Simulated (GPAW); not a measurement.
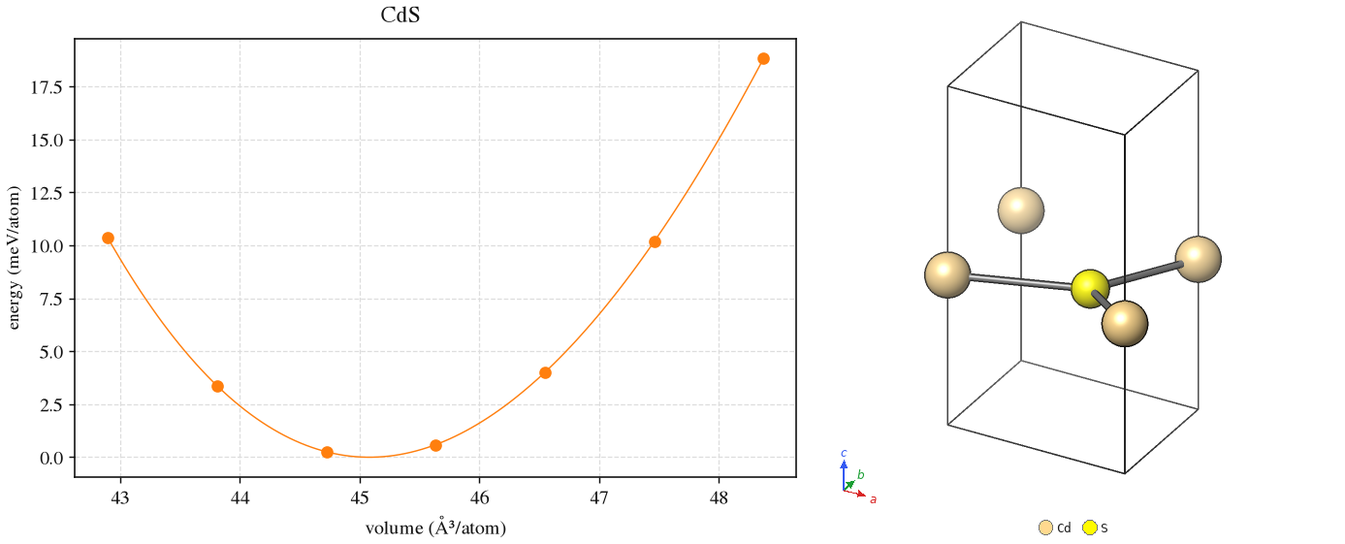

Method: PAW DFT in plane waves, on a grid or in atomic orbitals, no spin polarisation; energies at scaled volumes of the given cell, shape and fractions fixed, counted from the fit's minimum, third-order Birch-Murnaghan fit (GPAW 26.7.0). Level: PBE.

```csv
setting,value
k mesh,7×7×5
occupations,Fermi–Dirac
smearing width,0.05 eV
potentials,GPAW PAW data sets (gpaw data 1.2.1)
wave cutoff,600 eV
program settings,basis pw
```

Cell as given: a = 4.261 Å, b = 4.261 Å, c = 5.804 Å, α = 90.00°, β = 90.00°, γ = 120.00°; 2 atoms.

Energy against volume for CdS, space group P3m1 (No. 156). The conventional cell is drawn beside the plot.

A third-order Birch–Murnaghan fit gives V0 = 45.08 Å³/atom, B0 = 28.6 GPa and B′ = 4.6. The energy is 10.35 meV/atom at volume 42.90 Å³/atom and 18.82 meV/atom at 48.37 Å³/atom; the lowest computed point is at volume 44.72 Å³/atom (0.26 meV/atom), and no other minimum shows.

Keep in mind: shape and atomic fractions are frozen while scaling, which makes layered, chain and framework solids too stiff.

The PBE equation of state behind this (2 atoms in its input) took 3.4 min of wall time on one thread of Arm Neoverse V1. The host was shared with other jobs, which can slow a run.
